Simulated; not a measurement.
System: SrHI, space group P4/nmm (No. 129).

Structure:
```cif
data_structure
_symmetry_space_group_name_H-M 'P 1'
_symmetry_Int_Tables_number 1
_cell_length_a 4.3134
_cell_length_b 4.3134
_cell_length_c 8.2860
_cell_angle_alpha 90.000
_cell_angle_beta 90.000
_cell_angle_gamma 90.000
_cell_volume 154.16
loop_
_atom_site_label
_atom_site_type_symbol
_atom_site_fract_x
_atom_site_fract_y
_atom_site_fract_z
_atom_site_occupancy
Sr1 Sr 0.00000 0.50000 0.15408 1
Sr2 Sr 0.50000 0.00000 0.84592 1
H1 H 0.00000 0.00000 0.00000 1
H2 H 0.50000 0.50000 0.00000 1
I1 I 0.00000 0.50000 0.66779 1
I2 I 0.50000 0.00000 0.33221 1
```

Method: volume and cell lengths of one structure relaxed by several density functionals; plane waves with PAW datasets, Γ-centred k mesh. All runs: no spin polarisation.

| setting | value |
| --- | --- |
| occupations | Gaussian |
| smearing width | 0.02 eV |

The space group named is that of the starting cell.

Predict the volume by functional. The cases: LDA; PBE; PBE+D3(BJ).

LDA gives 23.42 Å³/atom, PBE+D3(BJ) 25.14 Å³/atom and PBE 29.54 Å³/atom.

```csv
functional,volume (Å³/atom),gap on the k mesh (eV)
LDA,23.42,2.699
PBE,29.54,3.743
PBE+D3(BJ),25.14,3.100
```

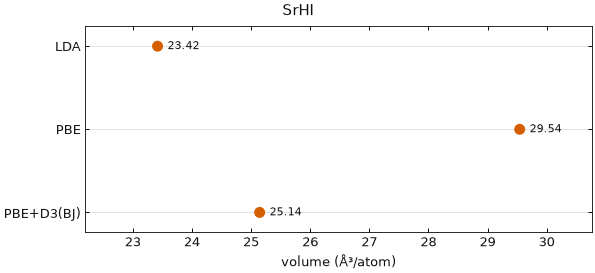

Wall times with 6 atoms in the input, where recorded: PBE+D3(BJ) cell relaxation, 12 s on 4 threads of Intel Xeon Platinum 8488C (Sapphire Rapids); LDA cell relaxation, 79 s on one thread (processor not recorded); PBE cell relaxation, 2.4 min on one thread (processor not recorded). The times give a sense of scale, and aren't a controlled comparison. Some hosts were shared, and the program was a development build.
